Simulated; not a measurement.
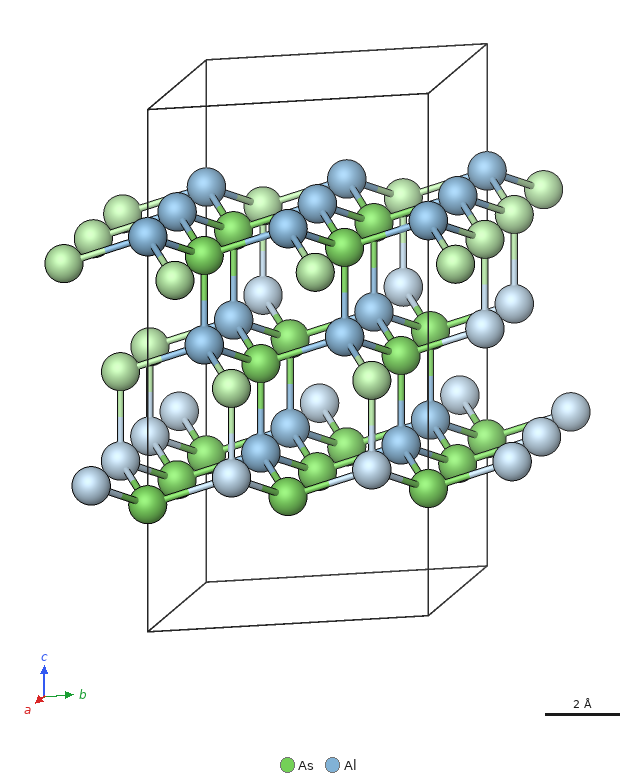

Fig. 1: The input geometry (ball-and-stick view of the 2 × 2 repeat of the cell, with the vacuum cut short, seen slightly off an axis; neighbours outside the cell are drawn fainter). An atom can appear more than once, as a periodic image.

**Geometry relaxation, with input and output: AlAs (part 1 of 2)**

System: AlAs (slab, 6 atoms in the cell).
Method: DFT PBEsol, scalar-relativistic, plane waves, PAW, no spin polarisation.

The structure derives from an entry of the Crystallography Open Database. The input holds or restrains some coordinates. It belongs to a series of runs on one base structure; here: clean slab, lower half held.

### What the program printed
```
Engine: dft, x86_64-unknown-linux-gnu
Pseudopotentials: kind: paw
Pseudopotential: As, paw, valence charge 15, recommended cutoff 420 eV (normal), As.paw
Pseudopotential: Al, paw, valence charge 3, recommended cutoff 420 eV (normal), Al.paw
Functional definition: PBEsol
  exchange = pbesol_x
  correlation = pbesol_c
Crystal: 6 atoms, lattice volume = 339.823 Å³
Basis set: ecut = 420 eV, 6669 PW (Γ), exchange–correlation on 54×54×360 points (8 copies of the dense FFT grid, shifted against one another)
Bands: 33, of which v1, the nominal top of the filled ones, is band 27 counted from 1 (26 counted from 0)
Symmetry: 6 space group operations
Space group: P3m1 (ITA 156), of the structure as read, at distance tolerance 7.0e-5 Å
k-points: 12 of 81 (time reversal used)
Non-local potential: As, projectors of the file, l = 0: 2, l = 1: 2, l = 2: 3, l = 3: 1
Non-local potential: Al, projectors of the file, l = 0: 2, l = 1: 2, l = 2: 1
PAW form: soft (Blöchl's): semilocal exchange-correlation on the pseudo side does not see the compensation charge
PAW frozen core: As, regenerated for the run's functional, and the local potential with it (the file was generated under x = pbe(κ = 0.804, μ = 0.2195149727645171), c = pbe(β = 0.06672455060314922))
PAW frozen core: Al, regenerated for the run's functional, and the local potential with it (the file was generated under x = pbe(κ = 0.804, μ = 0.2195149727645171), c = pbe(β = 0.06672455060314922))
PAW one-centre angular grid: As, 590 points (default); XC on 64 Gauss nodes
PAW one-centre angular grid: Al, 110 points (default); XC on 64 Gauss nodes
Initial density: superposition of atomic densities (neutral atoms: chi_scale 0, normalization atom), corrected by the library's trained network
Initial wavefunctions: pseudopotential atomic-orbital guess
Functional: x = pbesol(κ = 0.804, μ = 0.12345679012345678), c = pbesol(β = 0.046)
SCF iter   1: F=—  HF=-16012.919292 eV  |F-HF|=—  |Δ(HF+E_count)|=         —  Δρ=5.32e-3  dr2=2.92e0  ethr=1.77e-3  p=0.155 e·Å  D=8.26e-2 V/Å  ΔV_dip=-2.01 eV  dr2_dipole=1.60e0  V_vac-E_F(+/−)=3.66/5.67 eV  ⟨swp⟩=8.4  Hψ=1927  notcnv=0
efield: sawtooth ramp at fractional position 0.9800 (placed from the atoms, in the widest stretch of the axis that holds none; the zero of the levels goes with the place), width 0.0400; the density the first Hamiltonian is built on has a dipole p = 0.155 e·Å; the dipole correction subtracts the counter field D = 8.26e-2 V/Å, which shifts the + side's vacuum level by -2.01 eV against the − side's; the planar-averaged density in the ramp window peaks in size at 3.2e-6 e/Å³
preconditioner: auto → Resta (q_TF=auto, 2.008 Å⁻¹)  ε∞=2.7  [insulator: Δε(μ)=0.224 eV  Ē_g=7.664 eV  σ=0.050 eV  W_gap=1.00  n_scr=56 (ndim 8)  ℏωp=9.9 eV  f_vac=0.546  D(μ)=0.01/eV (n_scr^D=0)  ε∞_Penn≈2.7  vacuum switching on, ρ_ref=4.3e-3 e/Å³]
SCF iter   2: F=—  HF=-16022.099342 eV  |F-HF|=—  |Δ(HF+E_count)|=    9.18e0  Δρ=4.53e-2  dr2=3.13e2  ethr=1.77e-3  p=0.627 e·Å  D=3.34e-1 V/Å  ΔV_dip=-8.14 eV  dr2_dipole=1.78e2  V_vac-E_F(+/−)=0.04/8.17 eV  ⟨swp⟩=4.7  Hψ=715  notcnv=0  defer=20  recentre
preconditioner: auto → LDOS  [insulator: Δε(μ)=0.124 eV  Ē_g=7.019 eV  σ=0.050 eV  W_gap=0.83  n_scr=56 (ndim 8)  ℏωp=9.8 eV  f_vac=0.546  D(μ)=1.34/eV (n_scr^D=6)  ε∞_Penn≈2.9  β→1.0]
SCF iter   3: F=—  HF=-16012.865249 eV  |F-HF|=—  |Δ(HF+E_count)|=    9.23e0  Δρ=3.65e-3  dr2=1.42e0  ethr=1.77e-3  p=0.168 e·Å  D=8.96e-2 V/Å  ΔV_dip=-2.18 eV  dr2_dipole=7.66e-1  V_vac-E_F(+/−)=3.58/5.76 eV  ⟨swp⟩=3.4  Hψ=667  notcnv=0  defer=17
SCF iter   4: F=—  HF=-16012.834174 eV  |F-HF|=—  |Δ(HF+E_count)|=   3.11e-2  Δρ=2.67e-3  dr2=4.86e-1  ethr=1.77e-3  p=0.192 e·Å  D=1.02e-1 V/Å  ΔV_dip=-2.49 eV  dr2_dipole=2.84e-1  V_vac-E_F(+/−)=3.42/5.91 eV  ⟨swp⟩=1.5  Hψ=500  notcnv=0  defer=12
SCF iter   5: F=—  HF=-16012.839750 eV  |F-HF|=—  |Δ(HF+E_count)|=   5.58e-3  Δρ=2.76e-3  dr2=4.40e-1  ethr=9.00e-4  p=0.175 e·Å  D=9.34e-2 V/Å  ΔV_dip=-2.28 eV  dr2_dipole=2.51e-1  V_vac-E_F(+/−)=3.49/5.77 eV  ⟨swp⟩=1.8  Hψ=443  notcnv=0  defer=13
SCF iter   6: F=—  HF=-16012.834947 eV  |F-HF|=—  |Δ(HF+E_count)|=   4.80e-3  Δρ=2.40e-3  dr2=3.66e-1  ethr=8.15e-4  p=0.181 e·Å  D=9.65e-2 V/Å  ΔV_dip=-2.35 eV  dr2_dipole=2.04e-1  V_vac-E_F(+/−)=3.48/5.83 eV  ⟨swp⟩=1.0  Hψ=383  notcnv=0  defer=13
SCF iter   7: F=—  HF=-16012.831550 eV  |F-HF|=—  |Δ(HF+E_count)|=   3.40e-3  Δρ=1.90e-3  dr2=2.35e-1  ethr=6.77e-4  p=0.180 e·Å  D=9.58e-2 V/Å  ΔV_dip=-2.33 eV  dr2_dipole=1.37e-1  V_vac-E_F(+/−)=3.46/5.80 eV  ⟨swp⟩=1.0  Hψ=383  notcnv=0  defer=13
SCF iter   8: F=—  HF=-16012.827729 eV  |F-HF|=—  |Δ(HF+E_count)|=   3.82e-3  Δρ=5.19e-4  dr2=5.78e-3  ethr=4.35e-4  p=0.184 e·Å  D=9.82e-2 V/Å  ΔV_dip=-2.39 eV  dr2_dipole=3.02e-3  V_vac-E_F(+/−)=3.44/5.83 eV  ⟨swp⟩=1.2  Hψ=386  notcnv=0  defer=13
SCF iter   9: F=—  HF=-16012.827484 eV  |F-HF|=—  |Δ(HF+E_count)|=   2.44e-4  Δρ=1.97e-4  dr2=3.46e-4  ethr=1.07e-5  p=0.185 e·Å  D=9.88e-2 V/Å  ΔV_dip=-2.41 eV  dr2_dipole=2.07e-5  V_vac-E_F(+/−)=3.44/5.84 eV  ⟨swp⟩=1.1  Hψ=397  notcnv=0  defer=13
SCF iter  10: F=—  HF=-16012.827410 eV  |F-HF|=—  |Δ(HF+E_count)|=   7.47e-5  Δρ=5.28e-5  dr2=1.26e-4  ethr=6.40e-7  p=0.186 e·Å  D=9.90e-2 V/Å  ΔV_dip=-2.41 eV  dr2_dipole=5.80e-5  V_vac-E_F(+/−)=3.44/5.85 eV  ⟨swp⟩=2.1  Hψ=533  notcnv=0  defer=13
SCF iter  11: F=-16012.827398 eV  HF=-16012.827406 eV  |F-HF|=7.81e-6  |Δ(HF+E_count)|=   4.03e-6  Δρ=1.48e-5  dr2=4.90e-6  ethr=4.17e-8  p=0.186 e·Å  D=9.89e-2 V/Å  ΔV_dip=-2.41 eV  dr2_dipole=2.45e-6  V_vac-E_F(+/−)=3.44/5.85 eV  ⟨swp⟩=20.6  Hψ=3706  notcnv=0
SCF 1 converged in 11 iterations: F = -16012.827398 eV  dr2 = 4.90e-6
  greatest PAW one-centre occupation: 0.999 electrons in one spin orbital (limit 2), on the As atom at site 0 (counted from 0), in its partial waves of l = 2
relax step   1: F+E_penalty+E_count = -16012.82739788 eV  Δ(F+E_penalty+E_count) = +0.000e0 eV  max|allowed force component| = 8.809e-1 eV/Å  Δτ_max = 0.0000 Å  (11 SCF iters, dr2 threshold 2.25e-5 eV, accepted)
Initial density: handed on by an earlier stage of this run
Initial wavefunctions: those handed on with the density
iter 1 solved again at ethr=1.61e-3 eV; its pass at ethr=3.10e-3 eV (dr2=8.67e-1 eV) is discarded
SCF iter   1: F=—  HF=-16012.902948 eV  |F-HF|=—  |Δ(HF+E_count)|=         —  Δρ=2.94e-3  dr2=8.08e-1  ethr=1.61e-3  p=0.186 e·Å  D=9.89e-2 V/Å  ΔV_dip=-2.41 eV  dr2_dipole=4.47e-1  V_vac-E_F(+/−)=3.34/5.75 eV  ⟨swp⟩=1.0  Hψ=1424  notcnv=0  defer=13
efield: sawtooth ramp at fractional position 0.9800 (handed on by an earlier solve), width 0.0400; the density the first Hamiltonian is built on has a dipole p = 0.186 e·Å; the dipole correction subtracts the counter field D = 9.89e-2 V/Å, which shifts the + side's vacuum level by -2.41 eV against the − side's; the planar-averaged density in the ramp window peaks in size at 3.8e-7 e/Å³
preconditioner: auto → LDOS  [insulator: Δε(μ)=0.148 eV  Ē_g=7.662 eV  σ=0.050 eV  W_gap=0.73  n_scr=56 (ndim 8)  ℏωp=9.9 eV  f_vac=0.550  D(μ)=1.85/eV (n_scr^D=6)  ε∞_Penn≈2.7  β→1.0]
SCF iter   2: F=—  HF=-16013.026070 eV  |F-HF|=—  |Δ(HF+E_count)|=   1.23e-1  Δρ=1.14e-2  dr2=1.12e1  ethr=1.50e-3  p=0.248 e·Å  D=1.32e-1 V/Å  ΔV_dip=-3.22 eV  dr2_dipole=6.62e0  V_vac-E_F(+/−)=3.09/6.30 eV  ⟨swp⟩=2.4  Hψ=491  notcnv=0  defer=14  recentre
SCF iter   3: F=—  HF=-16012.890662 eV  |F-HF|=—  |Δ(HF+E_count)|=   1.35e-1  Δρ=1.91e-3  dr2=3.55e-1  ethr=1.50e-3  p=0.190 e·Å  D=1.01e-1 V/Å  ΔV_dip=-2.47 eV  dr2_dipole=1.96e-1  V_vac-E_F(+/−)=3.35/5.82 eV  ⟨swp⟩=1.3  Hψ=489  notcnv=0  defer=15
SCF iter   4: F=—  HF=-16012.885404 eV  |F-HF|=—  |Δ(HF+E_count)|=   5.26e-3  Δρ=7.38e-4  dr2=3.22e-2  ethr=6.57e-4  p=0.195 e·Å  D=1.04e-1 V/Å  ΔV_dip=-2.53 eV  dr2_dipole=1.45e-2  V_vac-E_F(+/−)=3.33/5.85 eV  ⟨swp⟩=1.2  Hψ=392  notcnv=0  defer=16
SCF iter   5: F=—  HF=-16012.884576 eV  |F-HF|=—  |Δ(HF+E_count)|=   8.28e-4  Δρ=2.70e-4  dr2=3.63e-3  ethr=5.96e-5  p=0.196 e·Å  D=1.04e-1 V/Å  ΔV_dip=-2.54 eV  dr2_dipole=1.67e-3  V_vac-E_F(+/−)=3.33/5.88 eV  ⟨swp⟩=1.1  Hψ=389  notcnv=0  defer=16
SCF iter   6: F=—  HF=-16012.884491 eV  |F-HF|=—  |Δ(HF+E_count)|=   8.53e-5  Δρ=1.24e-4  dr2=9.19e-4  ethr=6.71e-6  p=0.196 e·Å  D=1.05e-1 V/Å  ΔV_dip=-2.55 eV  dr2_dipole=4.59e-4  V_vac-E_F(+/−)=3.34/5.89 eV  ⟨swp⟩=1.6  Hψ=405  notcnv=0  defer=16
SCF iter   7: F=—  HF=-16012.884469 eV  |F-HF|=—  |Δ(HF+E_count)|=   2.19e-5  Δρ=5.89e-5  dr2=2.07e-4  ethr=1.70e-6  p=0.196 e·Å  D=1.05e-1 V/Å  ΔV_dip=-2.55 eV  dr2_dipole=9.87e-5  V_vac-E_F(+/−)=3.34/5.89 eV  ⟨swp⟩=1.9  Hψ=432  notcnv=0  defer=16
SCF iter   8: F=-16012.884441 eV  HF=-16012.884463 eV  |F-HF|=2.20e-5  |Δ(HF+E_count)|=   5.64e-6  Δρ=1.76e-5  dr2=1.57e-5  ethr=8.98e-8  p=0.196 e·Å  D=1.05e-1 V/Å  ΔV_dip=-2.55 eV  dr2_dipole=7.29e-6  V_vac-E_F(+/−)=3.34/5.89 eV  ⟨swp⟩=19.4  Hψ=3395  notcnv=0
SCF 2 converged in 8 iterations: F = -16012.884441 eV  dr2 = 1.57e-5
relax step   2: F+E_penalty+E_count = -16012.88444149 eV  Δ(F+E_penalty+E_count) = -5.704e-2 eV  max|allowed force component| = 3.168e-1 eV/Å  Δτ_max = 0.0952 Å  (8 SCF iters, dr2 threshold 4.85e-5 eV, accepted)
SCF iter   1: F=—  HF=-16012.895071 eV  |F-HF|=—  |Δ(HF+E_count)|=         —  Δρ=1.42e-3  dr2=1.26e-1  ethr=2.58e-3  p=0.196 e·Å  D=1.05e-1 V/Å  ΔV_dip=-2.55 eV  dr2_dipole=6.26e-2  V_vac-E_F(+/−)=3.32/5.87 eV  ⟨swp⟩=3.1  Hψ=685  notcnv=0  defer=15
efield: sawtooth ramp at fractional position 0.9800 (handed on by an earlier solve), width 0.0400; the density the first Hamiltonian is built on has a dipole p = 0.196 e·Å; the dipole correction subtracts the counter field D = 1.05e-1 V/Å, which shifts the + side's vacuum level by -2.55 eV against the − side's; the planar-averaged density in the ramp window peaks in size at 4.1e-7 e/Å³
preconditioner: auto → LDOS  [metal: Δε(μ)=0.040 eV  Ē_g=7.633 eV  σ=0.050 eV  W_gap=0.39  n_scr=56 (ndim 8)  ℏωp=9.9 eV  f_vac=0.549  D(μ)=2.91/eV (n_scr^D=8)  β→1.0]
SCF iter   2: F=—  HF=-16012.896900 eV  |F-HF|=—  |Δ(HF+E_count)|=   1.83e-3  Δρ=1.81e-3  dr2=2.46e-1  ethr=2.34e-4  p=0.211 e·Å  D=1.12e-1 V/Å  ΔV_dip=-2.73 eV  dr2_dipole=1.42e-1  V_vac-E_F(+/−)=3.26/6.00 eV  ⟨swp⟩=2.2  Hψ=547  notcnv=0  defer=15
SCF iter   3: F=—  HF=-16012.892736 eV  |F-HF|=—  |Δ(HF+E_count)|=   4.16e-3  Δρ=3.73e-4  dr2=9.34e-3  ethr=2.34e-4  p=0.199 e·Å  D=1.06e-1 V/Å  ΔV_dip=-2.58 eV  dr2_dipole=5.29e-3  V_vac-E_F(+/−)=3.30/5.89 eV  ⟨swp⟩=1.6  Hψ=398  notcnv=0  defer=15
SCF iter   4: F=—  HF=-16012.892590 eV  |F-HF|=—  |Δ(HF+E_count)|=   1.46e-4  Δρ=5.95e-5  dr2=8.04e-5  ethr=1.73e-5  p=0.201 e·Å  D=1.07e-1 V/Å  ΔV_dip=-2.60 eV  dr2_dipole=1.70e-5  V_vac-E_F(+/−)=3.30/5.90 eV  ⟨swp⟩=1.1  Hψ=382  notcnv=0  defer=15
SCF iter   5: F=—  HF=-16012.892590 eV  |F-HF|=—  |Δ(HF+E_count)|=   8.21e-8  Δρ=1.99e-5  dr2=5.73e-6  ethr=1.16e-8  p=0.201 e·Å  D=1.07e-1 V/Å  ΔV_dip=-2.60 eV  dr2_dipole=1.84e-6  V_vac-E_F(+/−)=3.30/5.90 eV  ⟨swp⟩=19.2  Hψ=3813  notcnv=0
SCF iter   6: F=-16012.892582 eV  HF=-16012.892591 eV  |F-HF|=8.86e-6  |Δ(HF+E_count)|=   6.70e-7  Δρ=1.25e-5  dr2=5.91e-6  ethr=1.06e-8  p=0.201 e·Å  D=1.07e-1 V/Å  ΔV_dip=-2.60 eV  dr2_dipole=3.48e-6  V_vac-E_F(+/−)=3.30/5.90 eV  ⟨swp⟩=11.8  Hψ=3074  notcnv=0
SCF 3 converged in 6 iterations: F = -16012.892582 eV  dr2 = 5.91e-6
relax step   3: F+E_penalty+E_count = -16012.89258177 eV  Δ(F+E_penalty+E_count) = -8.140e-3 eV  max|allowed force component| = 2.839e-2 eV/Å  Δτ_max = 0.0458 Å  (6 SCF iters, dr2 threshold 6.27e-6 eV, accepted)
iter 1 solved again at ethr=1.23e-8 eV; its pass at ethr=3.10e-3 eV (dr2=6.63e-6 eV) is discarded
SCF iter   1: F=—  HF=-16012.892582 eV  |F-HF|=—  |Δ(HF+E_count)|=         —  Δρ=1.30e-5  dr2=6.63e-6  ethr=1.23e-8  p=0.201 e·Å  D=1.07e-1 V/Å  ΔV_dip=-2.60 eV  dr2_dipole=3.90e-6  V_vac-E_F(+/−)=3.30/5.90 eV  ⟨swp⟩=1.0  Hψ=1080  notcnv=0
efield: sawtooth ramp at fractional position 0.9800 (handed on by an earlier solve), width 0.0400; the density the first Hamiltonian is built on has a dipole p = 0.201 e·Å; the dipole correction subtracts the counter field D = 1.07e-1 V/Å, which shifts the + side's vacuum level by -2.60 eV against the − side's; the planar-averaged density in the ramp window peaks in size at 4.3e-7 e/Å³
preconditioner: auto → LDOS  [insulator: Δε(μ)=0.081 eV  Ē_g=7.623 eV  σ=0.050 eV  W_gap=0.61  n_scr=56 (ndim 8)  ℏωp=9.9 eV  f_vac=0.549  D(μ)=3.67/eV (n_scr^D=10)  ε∞_Penn≈2.7  β→1.0]
SCF iter   2: F=—  HF=-16012.892591 eV  |F-HF|=—  |Δ(HF+E_count)|=   8.72e-6  Δρ=1.04e-5  dr2=3.64e-6  ethr=1.23e-8  p=0.200 e·Å  D=1.07e-1 V/Å  ΔV_dip=-2.60 eV  dr2_dipole=1.90e-6  V_vac-E_F(+/−)=3.30/5.90 eV  ⟨swp⟩=2.0  Hψ=437  notcnv=0
SCF iter   3: F=—  HF=-16012.892590 eV  |F-HF|=—  |Δ(HF+E_count)|=   9.69e-8  Δρ=4.16e-6  dr2=6.77e-7  ethr=6.74e-9  p=0.200 e·Å  D=1.07e-1 V/Å  ΔV_dip=-2.60 eV  dr2_dipole=3.68e-7  V_vac-E_F(+/−)=3.30/5.90 eV  ⟨swp⟩=1.9  Hψ=392  notcnv=0
SCF iter   4: F=-16012.892590 eV  HF=-16012.892590 eV  |F-HF|=4.09e-8  |Δ(HF+E_count)|=   1.77e-9  Δρ=2.01e-6  dr2=5.64e-8  ethr=1.85e-10  p=0.200 e·Å  D=1.07e-1 V/Å  ΔV_dip=-2.60 eV  dr2_dipole=2.12e-9  V_vac-E_F(+/−)=3.30/5.90 eV  ⟨swp⟩=10.3  Hψ=2774  notcnv=0
SCF 4 converged in 4 iterations: F = -16012.892590 eV  dr2 = 5.64e-8
relax step   4: F+E_penalty+E_count = -16012.89259046 eV  Δ(F+E_penalty+E_count) = -8.689e-6 eV  max|allowed force component| = 2.896e-2 eV/Å  Δτ_max = 0.0000 Å  (4 SCF iters, accepted)
SCF iter   1: F=—  HF=-16012.893118 eV  |F-HF|=—  |Δ(HF+E_count)|=         —  Δρ=5.28e-4  dr2=2.26e-2  ethr=7.12e-4  p=0.200 e·Å  D=1.07e-1 V/Å  ΔV_dip=-2.60 eV  dr2_dipole=1.25e-2  V_vac-E_F(+/−)=3.29/5.89 eV  ⟨swp⟩=2.0  Hψ=643  notcnv=0  defer=15
efield: sawtooth ramp at fractional position 0.9800 (handed on by an earlier solve), width 0.0400; the density the first Hamiltonian is built on has a dipole p = 0.200 e·Å; the dipole correction subtracts the counter field D = 1.07e-1 V/Å, which shifts the + side's vacuum level by -2.60 eV against the − side's; the planar-averaged density in the ramp window peaks in size at 4.3e-7 e/Å³
preconditioner: auto → LDOS  [insulator: Δε(μ)=0.081 eV  Ē_g=7.635 eV  σ=0.050 eV  W_gap=0.55  n_scr=56 (ndim 8)  ℏωp=9.9 eV  f_vac=0.551  D(μ)=3.39/eV (n_scr^D=10)  ε∞_Penn≈2.7  β→1.0]
SCF iter   2: F=—  HF=-16012.893326 eV  |F-HF|=—  |Δ(HF+E_count)|=   2.08e-4  Δρ=5.81e-4  dr2=2.87e-2  ethr=4.19e-5  p=0.205 e·Å  D=1.09e-1 V/Å  ΔV_dip=-2.66 eV  dr2_dipole=1.66e-2  V_vac-E_F(+/−)=3.27/5.93 eV  ⟨swp⟩=1.0  Hψ=492  notcnv=0  defer=15
SCF iter   3: F=—  HF=-16012.892876 eV  |F-HF|=—  |Δ(HF+E_count)|=   4.50e-4  Δρ=1.42e-4  dr2=8.56e-4  ethr=4.19e-5  p=0.201 e·Å  D=1.07e-1 V/Å  ΔV_dip=-2.61 eV  dr2_dipole=4.75e-4  V_vac-E_F(+/−)=3.29/5.90 eV  ⟨swp⟩=1.0  Hψ=381  notcnv=0  defer=15
SCF iter   4: F=—  HF=-16012.892858 eV  |F-HF|=—  |Δ(HF+E_count)|=   1.78e-5  Δρ=2.18e-5  dr2=1.31e-5  ethr=1.59e-6  p=0.201 e·Å  D=1.07e-1 V/Å  ΔV_dip=-2.61 eV  dr2_dipole=4.93e-6  V_vac-E_F(+/−)=3.29/5.90 eV  ⟨swp⟩=1.3  Hψ=386  notcnv=0  defer=15
SCF iter   5: F=—  HF=-16012.892875 eV  |F-HF|=—  |Δ(HF+E_count)|=   1.70e-5  Δρ=9.24e-6  dr2=2.13e-6  ethr=2.43e-8  p=0.201 e·Å  D=1.07e-1 V/Å  ΔV_dip=-2.61 eV  dr2_dipole=9.43e-7  V_vac-E_F(+/−)=3.29/5.90 eV  ⟨swp⟩=2.0  Hψ=523  notcnv=0  defer=15
SCF iter   6: F=—  HF=-16012.892875 eV  |F-HF|=—  |Δ(HF+E_count)|=   9.56e-8  Δρ=4.18e-6  dr2=4.82e-7  ethr=3.95e-9  p=0.201 e·Å  D=1.07e-1 V/Å  ΔV_dip=-2.61 eV  dr2_dipole=1.86e-7  V_vac-E_F(+/−)=3.29/5.90 eV  ⟨swp⟩=1.5  Hψ=398  notcnv=0  defer=15
SCF iter   7: F=—  HF=-16012.892875 eV  |F-HF|=—  |Δ(HF+E_count)|=   9.06e-9  Δρ=1.85e-6  dr2=1.32e-7  ethr=8.92e-10  p=0.201 e·Å  D=1.07e-1 V/Å  ΔV_dip=-2.61 eV  dr2_dipole=5.75e-8  V_vac-E_F(+/−)=3.29/5.90 eV  ⟨swp⟩=2.5  Hψ=625  notcnv=0  defer=15
SCF iter   8: F=-16012.892875 eV  HF=-16012.892875 eV  |F-HF|=2.31e-8  |Δ(HF+E_count)|=   4.97e-9  Δρ=7.72e-7  dr2=1.98e-8  ethr=1.85e-10  p=0.201 e·Å  D=1.07e-1 V/Å  ΔV_dip=-2.61 eV  dr2_dipole=9.75e-9  V_vac-E_F(+/−)=3.29/5.90 eV  ⟨swp⟩=16.2  Hψ=2889  notcnv=0
SCF 5 converged in 8 iterations: F = -16012.892875 eV  dr2 = 1.98e-8
relax step   5: F+E_penalty+E_count = -16012.89287515 eV  Δ(F+E_penalty+E_count) = -2.847e-4 eV  max|allowed force component| = 3.800e-3 eV/Å  Δτ_max = 0.0216 Å  (8 SCF iters, accepted)
```

A run of the PBEsol relaxation behind this (6 atoms in its input) took 37 s (wall time) on 2 threads of Intel Xeon Platinum 8259CL (Skylake/Cascade Lake), with a peak memory of 0.61 GiB. Command: `dft run input.yaml --threads 2 --pin off --max-ram 5120MiB --backend cpu --events-out ev --progress --plain --runs-dir out`. The host was shared with other jobs. The program was a development build.
